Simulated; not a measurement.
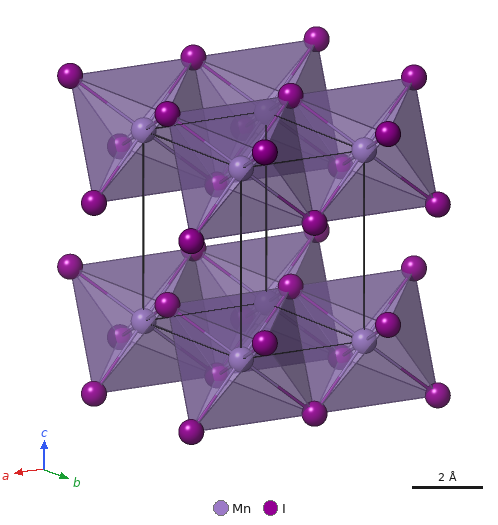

An orthographic polyhedral view of the structure, from a general direction. The frame is the conventional unit cell; atoms at its boundary are shown with their periodic copies. A few atoms beyond the faces are included. Cell: a = 3.763 Å, b = 3.763 Å, c = 6.169 Å, α = 90.00°, β = 90.00°, γ = 120.00°.

Give a description of the structure.

- The structure is one of MnI2.
- It is primitive hexagonal, space group P-3m1 (No. 164).
- The structure type is cadmium iodide (CdI₂, 1T) type.
- The cell comprises 1 formula unit: 1 Mn, 2 I.
- The polyhedra are MnI6 octahedra; they share edges.
- The neighbours of Mn are six I in an octahedral arrangement at about 2.7 Å. Each I atom has three Mn in a trigonal pyramidal arrangement at about 2.7 Å around it.
- The bonds build MnI2 layers parallel to (001).

Its origin is a structure as deposited in the Crystallography Open Database. The cell was then strained or its atoms displaced on purpose. The program was used for an electronic-structure calculation on it.

At this level of theory the cell isn't at rest (force components up to 1.2 eV/Å), so its distances can differ from those at equilibrium, the more so the softer the solid.

Run time: the run behind this (3 atoms in its input) took 3.9 s (wall time) on 2 threads of Intel Xeon Platinum 8259CL (Skylake/Cascade Lake), with a peak memory of 0.51 GiB. Launch command: `dft run input.yaml --threads 2 --pin off --max-ram 6144MiB --backend cpu --events-out ev --progress --plain --runs-dir out`. The host was shared, so the time is rough. The program was a development build.
